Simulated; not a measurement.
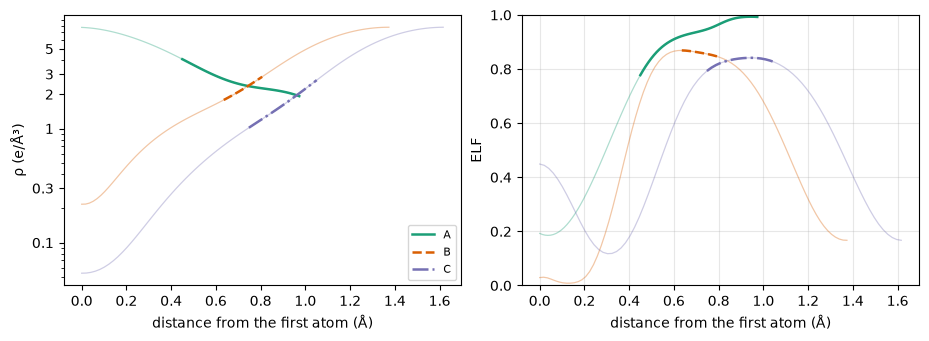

Si17BHO36 (cell with a defect). Valence pseudo-density and electron localisation function along straight lines between neighbouring atoms. Thin, pale parts lie inside the atomic spheres.

The calculation used an electronic-structure code, DFT PBE, scalar-relativistic, plane waves, PAW.

In a PAW calculation such maps are meaningful between the atoms, not at the nuclei.

Which curve belongs to which contact (B–O, O–H and Si–O)? The first atom named is at distance zero.

Curve A: O–H (0.97 Å): ρ is about 3.7 e/Å³ halfway; the ELF climbs to about 1 towards the hydrogen, as it does in any bond to H; an ordinary covalent bond to hydrogen. Curve B: B–O (1.37 Å): ρ at the midpoint is about 2 e/Å³; the ELF peaks at about 0.85 between the atoms: a polar covalent bond. Curve C: Si–O (1.62 Å): the density is about 1.2 e/Å³ at the midpoint; the ELF peaks at about 0.85 between the atoms (a shared but strongly polarised pair).

A run of the PBE relaxation behind this (55 atoms in its input) took 6.9 min of wall time on 8 threads of Intel Xeon at 2.5 GHz (Skylake/Cascade Lake), with a peak memory of 5 GiB. The host was shared, so the time is rough. The program was a development build.
